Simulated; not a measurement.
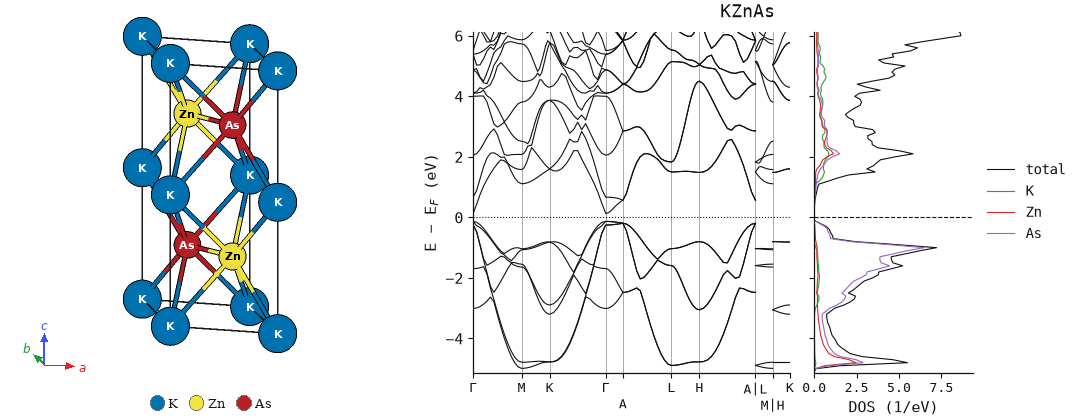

Band structure and density of states of KZnAs, space group P6_3/mmc (No. 194), 6 atoms in the cell, beside the structure. Method: DFT PBE, scalar-relativistic, plane waves, PAW, no spin polarisation, 12×12×4 k mesh, 420 eV cutoff, Gaussian smearing of 0.02 eV. Energies are counted from the Fermi level. The partial curves are projected on Löwdin-orthogonalised atomic shells; they sum to less than the total at higher energies, where shells without a projector contribute.

The material is gapped. The gap along this path is 0.27 eV and direct: both edges lie at Γ. Two bands meet at the valence-band top at Γ: it is doubly degenerate (spin aside). The next level lies only 0.12 eV lower. The top valence band spans 1.4 eV and the lowest conduction band 2.4 eV. The direct gaps are 2.29 eV at H, 0.76 eV at A and 0.27 eV at Γ.

Time and hardware: the PBE single point behind this (6 atoms in its input) took 1.9 min of wall time on one thread (processor not recorded). The program was a development build.
